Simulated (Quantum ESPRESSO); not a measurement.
System: rocksalt MgS, space group Fm-3m, 2 atoms in the primitive cell. Cell and atoms are relaxed at each pressure; at 0 GPa, cubic a = 5.143 Å. Computed with Quantum ESPRESSO: LDA, SSSP 1.3 efficiency PBE, no spin polarisation, no spin-orbit coupling, 9×9×9 k mesh, 857 eV cutoff.

At 0 GPa the lowest conduction level lies 3.71 eV (Γ) above the valence top at Γ.

Q: How does this level move from 0 GPa to 10 GPa?

A: Γ rises by 0.85 eV. A straight line through the points has a slope of +85 at Γ (meV per GPa).

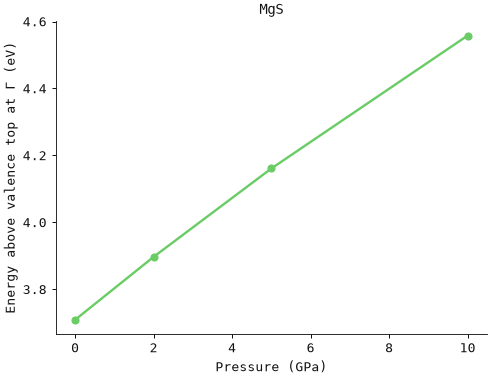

Lowest conduction level at Γ, counted from the valence-band top at Γ.

| pressure | Γ (eV) | volume (Å³/atom) |
| --- | --- | --- |
| 0 GPa | 3.71 | 17.01 |
| 2 GPa | 3.90 | 16.63 |
| 5 GPa | 4.16 | 16.12 |
| 10 GPa | 4.56 | 15.42 |

The smallest gap over all k points computed is 2.73, 2.78, 2.84 and 2.93 eV in turn; it lies up to 1.63 eV under the lowest value plotted. The potentials were made for another functional. LDA, GGA and most meta-GGA functionals understate gaps. A mesh with an odd division misses points of the zone boundary, where a smaller gap can lie.

Cost: 4 timed runs behind this (LDA cell relaxation; inputs of 2 atoms) needed 50 to 58 s of wall time each, on one thread of Intel Xeon at 2.8 GHz (Skylake/Cascade Lake). Launch command: `OMP_NUM_THREADS=1 pw.x -in pw.in > pw.out`. The hosts were shared with other jobs, which can slow a run. Quantum ESPRESSO was version 7.5.
